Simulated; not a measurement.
## Single-point calculation, with input and output: Lu

The run: single-point calculation of Lu (R-3m, 3 atoms in the cell). Method and program: DFT, PBE, PAW with the program's default frozen-core files, scalar-relativistic, spin-polarised.

The structure derives from a Materials Project entry. It belongs to a series of runs on one base structure; here: collinear moments without spin-orbit coupling, PAW files. Figures and captions count atoms from 1; the log counts them from 0 in places.

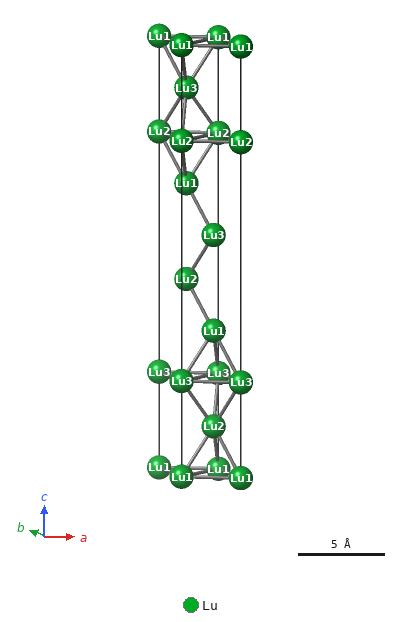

*The structure (ball-and-stick view of the cell 3 times as large as that of the calculation, set on its symmetry axes, seen slightly off an axis; atoms are numbered from 1 in the order of the input). An atom can appear more than once, as a periodic image.*

Input:
```yaml
crystal:
  lattice:
    - [1.7407333994, 1.0050128967, 8.4851473122]
    - [-1.7407333994, 1.0050128967, 8.4851473122]
    - [0.0, -2.0100257934, 8.4851473122]
  atoms:
    - { symbol: Lu, position: [0.0, 0.0, 0.0], spin: 1.0 }
    - { symbol: Lu, position: [0.77830861, 0.77830861, 0.77830861], spin: 1.0 }
    - { symbol: Lu, position: [0.22169139, 0.22169139, 0.22169139], spin: 1.0 }
magnetization:
  spin_polarized: true
kpoints:
  mp_grid: { grid: [9, 9, 9] }
scf:
  occupations: { method: fermi_dirac, width: 0.05 }
  lower_state_search: "off"
hamiltonian:
  xc: pbe
  pseudopotentials: { kind: paw }
output:
  forces: true
  stress: true
  eigenvalues: true
```

Command:
```bash
dft run input.yaml --threads 2 --pin off --max-ram 6144MiB --backend cpu --events-out ev --progress --plain --runs-dir out
```

What the program printed:
```
basis.fft_grid_basis auto: the FFT boxes are laid along the combinations [[1, 0, -1], [0, 1, -1], [0, 0, 1]] of the cell's own vectors, 3.481, 3.481 and 8.720 Å long. The dense box has 24×24×60 points. Along the cell's own vectors, as sized, it would have 60×60×60, 6.25 times as many. Of the 12 symmetry operations that the crystal satisfies within crystal.symmetry.tolerance (time reversal apart; of a slab, those that keep its plane) the dense box along the cell's own vectors carries 12, and the one as laid loses 8 of those. basis.fft_grid_basis: typed keeps the cell's own vectors: state it where this run's energies or levels are differenced outside the engine with another run's, or held beside a run that keeps those vectors.
Engine: dft, aarch64-unknown-linux-gnu
Pseudopotentials: kind: paw
Pseudopotential: Lu, paw, valence charge 25, recommended cutoff 420 eV (normal), Lu.paw
Functional definition: PBE
  parameter kappa = 0.804
  parameter beta = 0.06672455060314922
  exchange = pbe_x(kappa = kappa, mu = beta*pi^2/3)
  correlation = pbe_c(beta = beta)
Crystal: 3 atoms, lattice volume = 89.067 Å³
Basis set: ecut = 420 eV, 1733 PW (Γ), FFT grids on a1−a3, a2−a3, a3, exchange–correlation on 48×48×120 points (8 copies of the dense FFT grid, shifted against one another)
Bands: 47, of which v1, the nominal top of the filled ones, is band 38 counted from 1 (37 counted from 0)
Symmetry: 12 space group operations
Space group: R-3m (ITA 166), of the structure as read, at distance tolerance 4.5e-5 Å
Magnetic group: BNS 166.97 (UNI 1327), of the structure as read, at distance tolerance 4.5e-5 Å
k-points: 85 of 729
Non-local potential: Lu, projectors of the file, l = 0: 3, l = 1: 2, l = 2: 2, l = 3: 3
PAW form: soft (Blöchl's): semilocal exchange-correlation on the pseudo side does not see the compensation charge
PAW one-centre angular grid: Lu, 590 points (default); XC on 64 Gauss nodes
Initial density: superposition of atomic densities (chi_scale 0.1, normalization cell)
Starting moments: Σ|m| = 3 μB on 3 of 3 sites
Initial wavefunctions: pseudopotential atomic-orbital guess
Functional: x = pbe(κ = 0.804, μ = 0.2195149727645171), c = pbe(β = 0.06672455060314922)
iter 1 solved again at ethr=6.45e-4 eV; its pass at ethr=3.10e-3 eV (dr2=4.84e-1 eV) is discarded
SCF iter   1: F=—  HF=-44197.013208 eV  |F-HF|=—  |Δ(HF+E_count)|=         —  Δρ=6.95e-2 (↑6.95e-2 ↓5.86e-2)  dr2=4.86e-1  dr2_m=3.31e0  M=0.486 μB ∫|m|=0.486 μB  β_m=0.30  ethr=6.45e-4  ⟨swp⟩=2.1  Hψ=46454  notcnv=0
preconditioner: auto → Kerker (q_TF=auto, 2.651 Å⁻¹)  [metal: Δε(μ)=0.008 eV  Ē_g=12.393 eV  σ=0.050 eV  W_gap=0.04  n_scr=30 (ndim 8)  ℏωp=32.7 eV  f_vac=0.000  D(μ)=5.02/eV (n_scr^D=44)]
spin=Collinear: Kerker preconditioning applied to the charge; magnetization (m = ρ↑ − ρ↓) channel mixes plain (no charge-response kernel on spin).
SCF iter   2: F=—  HF=-44197.133781 eV  |F-HF|=—  |Δ(HF+E_count)|=   1.21e-1  Δρ=4.89e-2 (↑4.89e-2 ↓4.23e-2)  dr2=2.87e-1  dr2_m=1.67e0  M=0.440 μB ∫|m|=0.440 μB  β_m=0.30  ethr=6.45e-4  ⟨swp⟩=2.9  Hψ=11729  notcnv=0
SCF iter   3: F=—  HF=-44197.158550 eV  |F-HF|=—  |Δ(HF+E_count)|=   2.48e-2  Δρ=3.26e-2 (↑3.14e-2 ↓3.26e-2)  dr2=2.88e-2  dr2_m=8.33e-1  M=0.399 μB ∫|m|=0.399 μB  β_m=0.30  ethr=3.83e-4  ⟨swp⟩=3.9  Hψ=17363  notcnv=0  defer=318
SCF iter   4: F=—  HF=-44197.202691 eV  |F-HF|=—  |Δ(HF+E_count)|=   4.41e-2  Δρ=2.36e-2 (↑2.19e-2 ↓2.36e-2)  dr2=8.91e-3  dr2_m=4.21e-1  M=0.362 μB ∫|m|=0.362 μB  β_m=0.30  ethr=3.84e-5  ⟨swp⟩=2.1  Hψ=14376  notcnv=0  defer=318
SCF iter   5: F=—  HF=-44197.226189 eV  |F-HF|=—  |Δ(HF+E_count)|=   2.35e-2  Δρ=1.71e-2 (↑1.50e-2 ↓1.71e-2)  dr2=3.07e-3  dr2_m=2.11e-1  M=0.331 μB ∫|m|=0.331 μB  β_m=0.30  ethr=1.19e-5  ⟨swp⟩=2.3  Hψ=14271  notcnv=0  defer=319
SCF iter   6: F=—  HF=-44197.236993 eV  |F-HF|=—  |Δ(HF+E_count)|=   1.08e-2  Δρ=1.24e-2 (↑1.04e-2 ↓1.24e-2)  dr2=2.71e-3  dr2_m=1.06e-1  M=0.308 μB ∫|m|=0.308 μB  β_m=0.30  ethr=4.10e-6  ⟨swp⟩=1.7  Hψ=9811  notcnv=0  defer=307
SCF iter   7: F=—  HF=-44197.241974 eV  |F-HF|=—  |Δ(HF+E_count)|=   4.98e-3  Δρ=8.74e-3 (↑7.49e-3 ↓8.74e-3)  dr2=1.13e-3  dr2_m=5.37e-2  M=0.289 μB ∫|m|=0.289 μB  β_m=0.30  ethr=3.61e-6  ⟨swp⟩=1.7  Hψ=10760  notcnv=0  defer=307
Mixer restart at iter 7: flushing history
spin-set hold released at iteration 7 (site moments contracting): the magnetisation degrees of freedom join the quasi-Newton model from the next iteration; the mixer history was flushed
SCF iter   8: F=—  HF=-44197.244736 eV  |F-HF|=—  |Δ(HF+E_count)|=   2.76e-3  Δρ=6.21e-3 (↑5.29e-3 ↓6.21e-3)  dr2=6.35e-4  dr2_m=2.70e-2  M=0.273 μB ∫|m|=0.273 μB  β_m=0.65  ethr=1.51e-6  ⟨swp⟩=1.6  Hψ=11131  notcnv=0  defer=307
SCF iter   9: F=—  HF=-44197.247994 eV  |F-HF|=—  |Δ(HF+E_count)|=   3.26e-3  Δρ=3.06e-4 (↑3.06e-4 ↓2.87e-4)  dr2=1.94e-4  dr2_m=4.07e-5  M=0.212 μB ∫|m|=0.212 μB  β_m=0.50  ethr=8.46e-7  ⟨swp⟩=2.1  Hψ=14293  notcnv=0  defer=307
SCF iter  10: F=—  HF=-44197.247880 eV  |F-HF|=—  |Δ(HF+E_count)|=   1.15e-4  Δρ=2.18e-4 (↑2.18e-4 ↓2.11e-4)  dr2=1.13e-5  dr2_m=3.54e-5  M=0.207 μB ∫|m|=0.207 μB  β_m=0.65  ethr=2.59e-7  ⟨swp⟩=3.3  Hψ=19778  notcnv=0  defer=307
SCF iter  11: F=—  HF=-44197.248003 eV  |F-HF|=—  |Δ(HF+E_count)|=   1.23e-4  Δρ=1.78e-4 (↑1.78e-4 ↓1.72e-4)  dr2=7.65e-6  dr2_m=2.40e-5  M=0.191 μB ∫|m|=0.191 μB  β_m=0.82  ethr=1.50e-8  ⟨swp⟩=3.0  Hψ=16844  notcnv=0  defer=307
SCF iter  12: F=—  HF=-44197.248190 eV  |F-HF|=—  |Δ(HF+E_count)|=   1.87e-4  Δρ=1.24e-4 (↑1.24e-4 ↓1.21e-4)  dr2=5.09e-6  dr2_m=1.20e-5  M=0.158 μB ∫|m|=0.159 μB  β_m=0.88  ethr=1.02e-8  ⟨swp⟩=3.2  Hψ=18282  notcnv=0  defer=307
SCF iter  13: F=—  HF=-44197.248294 eV  |F-HF|=—  |Δ(HF+E_count)|=   1.04e-4  Δρ=1.03e-4 (↑9.93e-5 ↓1.03e-4)  dr2=5.45e-6  dr2_m=6.37e-6  M=0.132 μB ∫|m|=0.133 μB  β_m=0.84  ethr=6.79e-9  ⟨swp⟩=3.0  Hψ=19412  notcnv=0  defer=307
SCF iter  14: F=—  HF=-44197.248355 eV  |F-HF|=—  |Δ(HF+E_count)|=   6.03e-5  Δρ=7.32e-5 (↑6.94e-5 ↓7.32e-5)  dr2=3.97e-7  dr2_m=4.10e-6  M=0.111 μB ∫|m|=0.112 μB  β_m=0.92  ethr=6.79e-9  ⟨swp⟩=3.1  Hψ=19528  notcnv=0  defer=307
SCF iter  15: F=—  HF=-44197.248421 eV  |F-HF|=—  |Δ(HF+E_count)|=   6.63e-5  Δρ=6.00e-5 (↑5.33e-5 ↓6.00e-5)  dr2=8.18e-7  dr2_m=2.56e-6  M=0.085 μB ∫|m|=0.087 μB  β_m=0.96  ethr=5.29e-10  ⟨swp⟩=4.1  Hψ=24067  notcnv=0  defer=307
SCF iter  16: F=—  HF=-44197.248467 eV  |F-HF|=—  |Δ(HF+E_count)|=   4.57e-5  Δρ=4.54e-5 (↑4.54e-5 ↓4.34e-5)  dr2=1.35e-7  dr2_m=1.59e-6  M=0.063 μB ∫|m|=0.066 μB  β_m=0.84  ethr=5.29e-10  ⟨swp⟩=4.0  Hψ=21956  notcnv=0  defer=307
SCF iter  17: F=—  HF=-44197.248517 eV  |F-HF|=—  |Δ(HF+E_count)|=   4.99e-5  Δρ=2.44e-5 (↑2.44e-5 ↓1.94e-5)  dr2=3.13e-7  dr2_m=3.82e-7  M=0.028 μB ∫|m|=0.030 μB  β_m=0.99  ethr=1.33e-10  ⟨swp⟩=17.2  Hψ=67573  notcnv=0
SCF iter  18: F=—  HF=-44197.248529 eV  |F-HF|=—  |Δ(HF+E_count)|=   1.29e-5  Δρ=8.83e-6 (↑8.83e-6 ↓5.21e-6)  dr2=2.28e-7  dr2_m=3.12e-8  M=0.007 μB ∫|m|=0.008 μB  β_m=0.99  ethr=1.80e-10  ⟨swp⟩=4.4  Hψ=26257  notcnv=0
iter 19 did not close the SCF: its close was put off for a magnetic moment that had not settled (scf_convergence_deferred on its scf_iter line)
SCF iter  19: F=-44197.248530 eV  HF=-44197.248530 eV  |F-HF|=1.61e-8  |Δ(HF+E_count)|=   9.30e-7  Δρ=2.00e-6 (↑1.68e-6 ↓2.00e-6)  dr2=1.57e-8  dr2_m=7.36e-10  M=0.001 μB ∫|m|=0.001 μB  β_m=0.95  ethr=1.33e-10  ⟨swp⟩=8.8  Hψ=54784  notcnv=0
iter 20 did not close the SCF: its close was put off for a magnetic moment that had not settled (scf_convergence_deferred on its scf_iter line)
SCF iter  20: F=-44197.248530 eV  HF=-44197.248530 eV  |F-HF|=5.01e-9  |Δ(HF+E_count)|=   1.95e-8  Δρ=7.89e-7 (↑7.89e-7 ↓5.57e-7)  dr2=2.21e-9  dr2_m=1.42e-10  M=0.000 μB ∫|m|=0.000 μB  β_m=0.96  ethr=2.09e-11  ⟨swp⟩=3.7  Hψ=39591  notcnv=0
SCF iter  21: F=-44197.248530 eV  HF=-44197.248530 eV  |F-HF|=2.04e-10  |Δ(HF+E_count)|=  1.46e-10  Δρ=3.44e-7 (↑3.44e-7 ↓3.20e-7)  dr2=2.50e-10  dr2_m=2.80e-11  M=0.000 μB ∫|m|=0.000 μB  ethr=2.94e-12  ⟨swp⟩=2.9  Hψ=30799  notcnv=0
WARN: the starting moments were not kept: the SCF closed with an absolute magnetisation of 1.3e-4 μB, where they sum to 3 μB in size (3 sites). That is at most 0.1 of that sum. Measured as dr2_m measures the in/out step, that magnetisation stands 9.8e-10 eV from none, at or under the dr2_threshold of 1.0e-7 eV: it is no larger than a step whose dr2_m would equal this threshold. The system may hold no moment; this SCF shows only that its start led to no more than that. To try another start: raise the starting moments (crystal.atoms[].spin, magnetization.per_species, magnetization.initial_magnetization, or on a non-collinear deck that types none of these the spinor_matrix: blocks that start its atoms; where the total moment is fixed, keep their sum and leave initial_magnetization as it is; typed ones take the place of any that the run laid by itself, positive ones on a crystal's lanthanoids without a Hubbard term where scf.initial_density.shell_occupations: [] is typed) or, if the notice of its spin-set hold's release reads "site moments contracting" or "site moments show no strong build", lengthen the hold (scf.mixing.spin_hold: { on: { confirm: 4 } }). Each may lead to a state that holds a moment. A second SCF, from the converged charge density, with the starting moments and any scf.initial_density.shell_occupations laid on it anew, would have followed, and was not run: the deck does not ask for one (magnetization.retry_lost_moments is false, the default). To let it run, set magnetization.retry_lost_moments: true and run the deck again, where that key's refused combinations let it; where memory then withholds it, that run's warning says so.
SCF 1 converged in 21 iterations: F = -44197.248530 eV  dr2 = 2.50e-10
  greatest PAW one-centre occupation: 0.998 electrons in one spin orbital (limit 2), on the Lu atom at site 2 (counted from 0), in its partial waves of l = 0
```

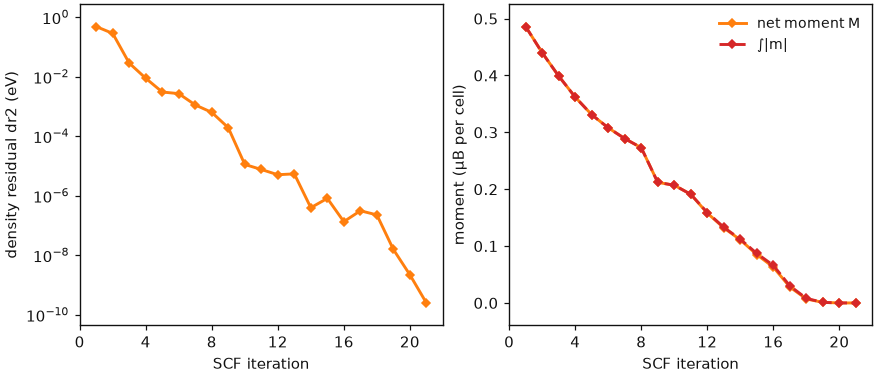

*Convergence of the self-consistent field: density residual dr2 and magnetic moment against the SCF iteration.*

The residual falls unevenly and jumps up by a factor of two or more 2 times on the way down. The net moment goes from 0.5 to 0.0 μB per cell, and ∫|m| falls to zero.

```
SCF converged after 21 iterations
Magnetization: 0.0001 μB (37.5000 up, 37.5000 down)
Absolute magnetization: 0.0001 μB (∫|ρ↑−ρ↓|, with the PAW one-centre terms)
Spin contamination: 0.0000 ħ² per cell (⟨S²⟩ above its minimum at these occupations)
Per-site moments (μB) at R_I (Å): [(-1.14362889001593e-5, 1.43586568662427), (3.2542293112972344e-5, 1.4222463076658611), (3.254229311277371e-5, 1.4222463076658611)]
Free energy (F): -44197.248530 eV
Harris-Foulkes:  -44197.248530 eV  (|F-HF|=2.04e-10)
Internal energy: -44197.207937 eV  (E = F + TS)
E sigma→0 (E₀):  -44197.228233 eV
Entropy (-TS):   -0.040594 eV (-13.531 meV/atom)
Fermi energy:    13.453544 eV
--- Per-component energies (eV) ---
  E_band       = -35.781790
  E_kinetic    = 1251.993672
  E_local      = -20322.766853  (includes V_loc(G=0)·N_el)
  E_nonlocal   = 1729.938044
  E_hartree    = 8510.064275
  E_xc         = -652.572500
  E_vxc        = -772.192001  (∫ρ·V_xc dr)
  E_paw        = -22122.813347  (= ΣΔE_a)
  E_vpaw       = 1057.115652  (= ΣTr[D̂ρ^β])
  E_aug_tail   = 0.000107  (compensation charges beyond the density's cutoff)
  E_ewald      = -12591.051335
  E_smearing   = -0.040594  (= −TS)
  E_closure    = 0.000000  (closes the sum)
  Σ components = -44197.248530   (vs F -44197.248530, Δ=0.00e0)
--- Forces (eV/Å), atoms counted from 1 ---
  atom   1  Lu    -0.00000000     0.00000000     0.00000000
  atom   2  Lu     0.00000000     0.00000000    -0.00019515
  atom   3  Lu     0.00000000    -0.00000000     0.00019515
  max |Σ_I F_I| component: 1.41e-30 eV/Å
--- Stress (GPa, compression-positive) ---
       -0.567734       0.000000      -0.000000
        0.000000      -0.567734       0.000000
        0.000000       0.000000      -2.005417
  P = ⅓ Tr σ = -1.0470 GPa (-10.470 kbar)
--- Band table (eV; the first three rows and the last of 170) ---
  k-point 0 ↑: bands = ["-42.7895", "-42.7397", "-42.7265", "-13.5829", "-13.5653", "-13.3015", "-13.3015", "-13.2559", "-13.2559", "-13.2167", "-13.2149", "-13.2149", "7.4446", "8.3932", "8.4215", "8.4403", "8.4403", "8.4513", "8.4523", "8.4553", "8.4553", "8.4865", "8.4911", "8.4911", "8.4980", "8.4981", "8.5053", "8.5053", "8.5223", "8.5223", "8.5424", "8.5424", "8.5565", "8.5581", "9.8845", "9.9192", "13.9430", "14.0444", "15.5275", "15.5275", "15.7176", "15.7491", "15.7491", "16.1045", "16.1045", "17.3620", "17.3620"]
  k-point 1 ↑: bands = ["-42.7872", "-42.7375", "-42.7249", "-13.5835", "-13.5520", "-13.3380", "-13.3123", "-13.2903", "-13.2673", "-13.2577", "-13.2234", "-13.2219", "7.7426", "8.3999", "8.4246", "8.4389", "8.4433", "8.4499", "8.4561", "8.4580", "8.4587", "8.4870", "8.4887", "8.4898", "8.4954", "8.4992", "8.5035", "8.5067", "8.5190", "8.5219", "8.5363", "8.5403", "8.5485", "8.5505", "10.0371", "10.3069", "13.7947", "13.9400", "15.1465", "15.2271", "15.7597", "15.8783", "16.0120", "16.0678", "16.3120", "16.9830", "17.1156"]
  k-point 2 ↑: bands = ["-42.7816", "-42.7317", "-42.7208", "-13.5775", "-13.5490", "-13.4269", "-13.3603", "-13.3556", "-13.3394", "-13.2956", "-13.2433", "-13.2404", "8.4170", "8.4280", "8.4394", "8.4430", "8.4496", "8.4569", "8.4688", "8.4699", "8.4721", "8.4839", "8.4920", "8.4982", "8.4994", "8.5086", "8.5099", "8.5154", "8.5192", "8.5209", "8.5267", "8.5301", "8.5456", "8.5861", "10.5733", "11.1298", "13.5126", "13.6666", "14.3308", "14.6741", "15.4160", "15.8987", "16.1139", "16.5789", "16.7337", "16.9642", "17.3469"]
  k-point 84 ↓: bands = ["-42.7869", "-42.7390", "-42.7236", "-13.6687", "-13.3755", "-13.3620", "-13.3271", "-13.3167", "-13.2637", "-13.2566", "-13.2480", "-13.2282", "8.3897", "8.4006", "8.4227", "8.4358", "8.4422", "8.4545", "8.4572", "8.4590", "8.4685", "8.4764", "8.4859", "8.4889", "8.4928", "8.4934", "8.4994", "8.5091", "8.5104", "8.5308", "8.5328", "8.5358", "8.5436", "8.5485", "8.5499", "11.2400", "13.5948", "14.7824", "14.9638", "15.1517", "15.6268", "15.7449", "15.7770", "16.0132", "16.2179", "17.4130", "17.5237"]
```

Key numbers:

- outcome: converged
- space group (tolerance 0.01 Å): R-3m (166)
- electrons treated: 75
- free energy: −44197.2485 eV
- Fermi energy: 13.454 eV
- net moment of the cell: 0.00 μB
- integrated absolute moment: 0.00 μB
- pressure: −1.05 GPa
- largest force (length of the vector): under 0.001 eV/Å
- hardware: 2 threads of Arm Neoverse V1, 24 GiB of memory available, shared host
- wall time: 56 s (CPU time 1.8 min)
- peak memory: 0.68 GiB

Notes:

Warnings of the run: starting moments were lost or changed.
